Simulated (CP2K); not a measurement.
**Single-point calculation of Ba₃Cd₂Sb₄**

The run: single-point calculation of Ba₃Cd₂Sb₄ (C2/m, 9 atoms in the cell). Method and program: DFT, PBE, Gaussian and plane waves, basis DZVP-MOLOPT-SR-GTH, GTH potentials (CP2K 2026.2).

The structure derives from an entry of the Crystallography Open Database. The geometry comes from this level: r2SCAN (a point of a series of volumes). It belongs to a series of runs on one base structure; here: volume -6%.

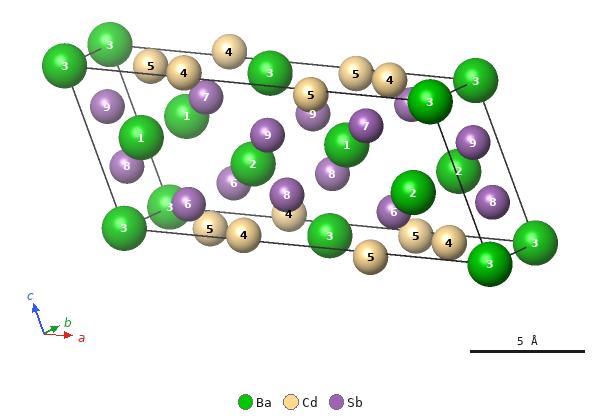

**Figure 1.** The structure as given in the input (spheres-only view of the cell 2 times as large as that of the calculation, set on its symmetry axes, seen at an oblique angle; atoms are numbered from 1 in the order of the input). An atom can appear more than once, as a periodic image.

**Summary**

```csv
quantity,value
outcome,converged
space group (tolerance 0.01 Å),C2/m (12)
free energy,−5195.7133 eV
pressure,4.13 GPa
largest force (length of the vector),0.516 eV/Å
hardware,"2 threads of Arm Neoverse V1, 24 GiB of memory available, shared host"
wall time,57 s (CPU time 1.7 min)
peak memory,0.93 GiB
```

**Input file**
```
&GLOBAL
 PROJECT run
 RUN_TYPE ENERGY_FORCE
 PRINT_LEVEL LOW
&END GLOBAL
&FORCE_EVAL
 METHOD QS
 STRESS_TENSOR ANALYTICAL
 &DFT
  BASIS_SET_FILE_NAME BASIS_MOLOPT
  POTENTIAL_FILE_NAME GTH_POTENTIALS
  &QS
   EXTRAPOLATION USE_GUESS
  &END QS
  &MGRID
   CUTOFF 350
   REL_CUTOFF 50
  &END MGRID
  &XC
   &XC_FUNCTIONAL PBE
   &END XC_FUNCTIONAL
  &END XC
  &KPOINTS
   SCHEME MONKHORST-PACK 5 5 5
   SYMMETRY F
   FULL_GRID F
  &END KPOINTS
  &SCF
   ADDED_MOS 15
   EPS_SCF 1e-6
   MAX_SCF 80
   &DIAGONALIZATION
   &END DIAGONALIZATION
   &MIXING
    METHOD BROYDEN_MIXING
    ALPHA 0.3
   &END MIXING
   &SMEAR
    METHOD FERMI_DIRAC
    ELECTRONIC_TEMPERATURE [K] 232
   &END SMEAR
   &PRINT
    &ITERATION_INFO
    &END ITERATION_INFO
   &END PRINT
  &END SCF
 &END DFT
 &SUBSYS
  &CELL
   A 9.18082776 0.00000000 0.00000000
   B 7.92535488 4.63425813 0.00000000
   C -2.79332986 -0.75674462 7.06354813
  &END CELL
  &COORD
   SCALED
   Ba 0.14271287 0.14271287 0.59008390
   Ba 0.85728713 0.85728713 0.40991610
   Ba -0.00000000 -0.00000000 0.00000000
   Cd 0.33150555 0.33150555 0.02995467
   Cd 0.66849445 0.66849445 0.97004533
   Sb 0.20709643 0.20709643 0.19377901
   Sb 0.79290357 0.79290357 0.80622099
   Sb 0.49645074 0.49645074 0.31519858
   Sb 0.50354926 0.50354926 0.68480142
  &END COORD
  &KIND Ba
   BASIS_SET DZVP-MOLOPT-SR-GTH
   POTENTIAL GTH-PBE
  &END KIND
  &KIND Cd
   BASIS_SET DZVP-MOLOPT-SR-GTH
   POTENTIAL GTH-PBE
  &END KIND
  &KIND Sb
   BASIS_SET DZVP-MOLOPT-SR-GTH
   POTENTIAL GTH-PBE
  &END KIND
 &END SUBSYS
 &PRINT
  &STRESS_TENSOR
  &END STRESS_TENSOR
  &FORCES
  &END FORCES
 &END PRINT
&END FORCE_EVAL
```

Launched with:
```bash
cp2k.psmp -i run.inp
```

**What the program printed**
```
h88cat

 CP2K| version string:                                       CP2K version 2026.2
 CP2K|            -lib tblite libvori libbqb
 CP2K| Input file name                                                   run.inp

 GLOBAL| Force Environment number                                              1
 GLOBAL| Cholesky decomposition library                                ScaLAPACK
 GLOBAL| Direct generalized diagonalization requested                          F
 GLOBAL| Matrix multiplication library                                 ScaLAPACK

 GENERATE|  Preliminary Number of Bonds generated:                             0
 GENERATE|  Achieved consistency in connectivity generation.

 *******************************************************************************
 *******************************************************************************
 **                                                                           **
 **     #####                         ##              ##                      **
 **    ##   ##            ##          ##              ##                      **
 **   ##     ##                       ##            ######                    **
 **   ##     ##  ##   ##  ##   #####  ##  ##   ####   ##    #####    #####    **
 **   ##     ##  ##   ##  ##  ##      ## ##   ##      ##   ##   ##  ##   ##   **
 **   ##  ## ##  ##   ##  ##  ##      ####     ###    ##   ######   ######    **
 **    ##  ###   ##   ##  ##  ##      ## ##      ##   ##   ##       ##        **
 **     #######   #####   ##   #####  ##  ##  ####    ##    #####   ##        **
 **           ##                                                    ##        **
 **                                                                           **
 **                                                ... make the atoms dance   **
 **                                                                           **
 **                      J. Chem. Phys. 152, 194103 (2020)                    **
 **                                                                           **
 *******************************************************************************

 TOTAL NUMBERS AND MAXIMUM NUMBERS

  Total number of            - Atomic kinds:                                   3
                             - Atoms:                                          9
                             - Shell sets:                                     9
                             - Shells:                                        52
                             - Primitive Cartesian functions:                 48
                             - Cartesian basis functions:                    161
                             - Spherical basis functions:                    144

  Maximum angular momentum of- Orbital basis functions:                        3
                             - Local part of the GTH pseudopotential:          2
                             - Non-local part of the GTH pseudopotential:      4

 SCF PARAMETERS         Density guess:                                    ATOMIC
                        --------------------------------------------------------
                        max_scf:                                              80
                        max_scf_history:                                       0
                        max_diis:                                              4
                        --------------------------------------------------------
                        eps_scf:                                        1.00E-06
                        eps_scf_history:                                0.00E+00
                        eps_diis:                                       1.00E-01
                        eps_eigval:                                     1.00E-05
                        --------------------------------------------------------
                        level_shift [a.u.]:                             0.000000
                        added MOs                                        15    0
                        --------------------------------------------------------
                        Mixing method:                            BROYDEN_MIXING
                                                charge density mixing in g-space
                        --------------------------------------------------------
                        Smear method:                                FERMI_DIRAC
                        Electronic temperature [K]:                        232.0
                        Electronic temperature [a.u.]:                  7.35E-04
                        Accuracy threshold:                             1.00E-10
                        --------------------------------------------------------
                        No outer SCF

 Extrapolation method: initial_guess

 Number of electrons:                                                         74
 Number of occupied orbitals:                                                 37
 Number of molecular orbitals:                                                52

 Number of orbital functions:                                                144
 Number of independent orbital functions:                                    144

 SCF WAVEFUNCTION OPTIMIZATION

  ------------------------------------------------------------------------------
     1 NoMix/Diag. 0.30E+00    2.4     1.71309689      -191.8833828382 -1.92E+02
     2 Broy./Diag. 0.30E+00    3.5     0.08213814      -191.7538301940  1.30E-01
     3 Broy./Diag. 0.30E+00    3.5     0.05838486      -191.1393192173  6.15E-01
     4 Broy./Diag. 0.30E+00    3.5     0.01441684      -190.8948577121  2.44E-01
     5 Broy./Diag. 0.30E+00    3.5     0.00431589      -190.9268431625 -3.20E-02
     6 Broy./Diag. 0.30E+00    3.5     0.00167944      -190.9412014658 -1.44E-02
     7 Broy./Diag. 0.30E+00    3.6     0.00040470      -190.9414213225 -2.20E-04
     8 Broy./Diag. 0.30E+00    3.5     0.00023164      -190.9385500168  2.87E-03
     9 Broy./Diag. 0.30E+00    3.5     0.00004061      -190.9382654089  2.85E-04
    10 Broy./Diag. 0.30E+00    3.6     0.00002628      -190.9387521828 -4.87E-04
    11 Broy./Diag. 0.30E+00    3.6     0.00002142      -190.9389370413 -1.85E-04
    12 Broy./Diag. 0.30E+00    3.6     0.00000295      -190.9389547485 -1.77E-05
    13 Broy./Diag. 0.30E+00    3.6     0.00000242      -190.9389483110  6.44E-06
    14 Broy./Diag. 0.30E+00    3.6     0.00000028      -190.9389470000  1.31E-06

  *** SCF run converged in    14 steps ***

  Electronic density on regular grids:        -73.9999999967        0.0000000033
  Core density on regular grids:               73.9999999861       -0.0000000139
  Total charge density on r-space grids:       -0.0000000106
  Total charge density g-space grids:          -0.0000000106

  Overlap energy of the core charge distribution:               0.00000000265055
  Self energy of the core charge distribution:               -352.24709630034016
  Core Hamiltonian energy:                                     89.03244066813427
  Hartree energy:                                             102.54838401770624
  Exchange-correlation energy:                                -30.27264893704003
  Electronic entropic energy:                                  -0.00002645113157
  Fermi energy:                                                 0.22242830948372

  Total energy:                                              -190.93894700000544
  Total energy (extrapolated to T->0):                       -190.93893377443965

 ENERGY| Total FORCE_EVAL ( QS ) energy [hartree]           -190.938942990052766

 FORCES| Atomic forces [hartree/bohr]
 FORCES|   Atom     x               y               z               |f|
 FORCES|      1  7.28863606E-04  1.97463736E-04  4.49291744E-04   8.78690591E-04
 FORCES|      2 -7.28827186E-04 -1.97460346E-04 -4.49335847E-04   8.78682172E-04
 FORCES|      3  1.54377657E-08  1.96626822E-08  4.90469362E-08   5.50504099E-08
 FORCES|      4  2.96999963E-03  8.04685913E-04  6.78255711E-04   3.15094399E-03
 FORCES|      5 -2.97007440E-03 -8.04634159E-04 -6.78375502E-04   3.15102704E-03
 FORCES|      6 -4.24185831E-03 -1.14912326E-03  7.62357815E-03   8.79959034E-03
 FORCES|      7  4.24184651E-03  1.14916710E-03 -7.62355048E-03   8.79956640E-03
 FORCES|      8  7.07095158E-03  1.91553868E-03 -6.87019064E-03   1.00432646E-02
 FORCES|      9 -7.07091691E-03 -1.91565735E-03  6.87027781E-03   1.00433225E-02
 FORCES| Sum    -4.12744578E-11 -1.66734968E-11 -4.71477545E-12
 FORCES| Total atomic force                                       4.47639975E-11

 STRESS| Analytical stress tensor [bar]
 STRESS|                        x                   y                   z
 STRESS|      x        3.99075115766E+04   2.25589359606E+02   1.69045029140E+03
 STRESS|      y        2.25589359606E+02   3.91358191814E+04   4.57894923350E+02
 STRESS|      z        1.69045029140E+03   4.57894923350E+02   4.47670519541E+04
 STRESS| 1/3 Trace                                             4.12701275707E+04
 STRESS| Determinant                                           6.97956390541E+13

 STRESS| Eigenvectors and eigenvalues of the analytical stress tensor [bar]
 STRESS|                        1                   2                   3
 STRESS| Eigenvalues   3.90747114133E+04   3.93973931192E+04   4.53382781796E+04
 STRESS|      x          -0.261470172915      0.917635140276      0.299297674576
 STRESS|      y           0.965211556413      0.248584079854      0.081071614079
 STRESS|      z           0.000006475079     -0.310083383260      0.950709364309
```

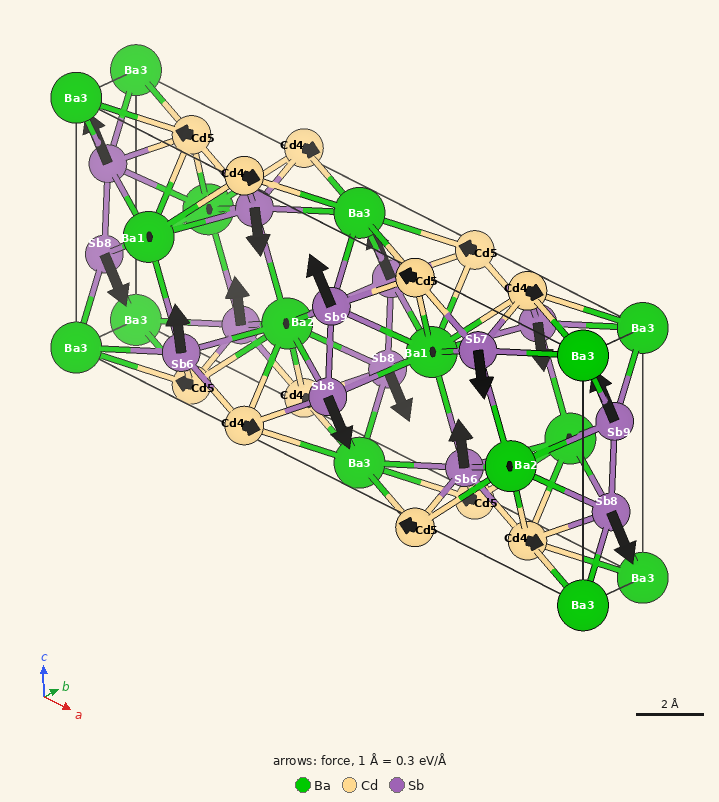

**Figure 2.** Forces on the atoms as black arrows (ball-and-stick view of the cell 2 times as large as that of the calculation, set on its symmetry axes, seen slightly off an axis; atoms are numbered from 1 in the order of the input). The largest act on Sb8, Sb9 (0.52 eV/Å); Sb6, Sb7 (0.45 eV/Å); Cd4, Cd5 (0.16 eV/Å). The geometry is not a stationary point of this energy.
